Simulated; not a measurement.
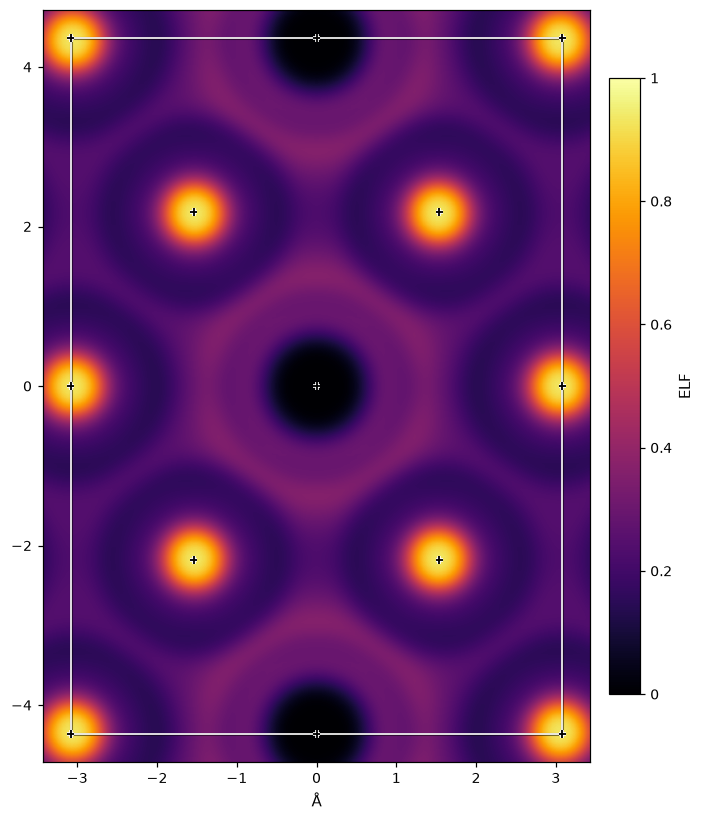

The electron localisation function on a plane through atoms (crosses mark nuclei in the plane).

The calculation used an electronic-structure code, DFT PBE, scalar-relativistic, plane waves, PAW.

Candidates:
A. Cu3Sn, a = 6.17 Å, b = 6.17 Å, c = 6.17 Å, α = 90.00°, β = 90.00°, γ = 90.00°. Space group Fm-3m; a cell that goes back to a database of computed crystals (as listed there, or changed since), not necessarily the ambient phase; started from the Cu3Sn prototype, which need not be the ambient phase; computed without spin polarisation.
B. LiAu, a = 3.08 Å, b = 3.08 Å, c = 3.08 Å, α = 90.00°, β = 90.00°, γ = 90.00°. Space group Pm-3m; a cell that goes back to a database of computed crystals (as listed there, or changed since), not necessarily the ambient phase; started from the LiAu prototype, which need not be the ambient phase; computed pressure about 2 GPa in this cell.
C. TiPt3, a = 3.90 Å, b = 3.90 Å, c = 3.90 Å, α = 90.00°, β = 90.00°, γ = 90.00°. Space group Pm-3m; started from the TiPt3 prototype; computed pressure about 10 GPa in this cell; computed without spin polarisation.

**Which system is this?**

Candidate A: Cu3Sn on the (101) plane of the conventional cell, which holds Cu and Sn. Cu–Cu (2.67 Å): the ELF is about 0.25 at the midpoint; no localised pair shows between them. Cu–Sn (2.67 Å): the ELF is about 0.35 at the midpoint.

Time and hardware: 3 timed runs behind this (PBE single point; inputs of 2 to 4 atoms) needed 2.3 to 5.3 s of wall time each, on 4 threads of Arm Neoverse V1. Launch command: `dft run input.yaml --threads 4 --pin off --max-ram 9216MiB --backend cpu --events-out ev --progress --plain --runs-dir out`. The hosts were shared, and the program was a development build.
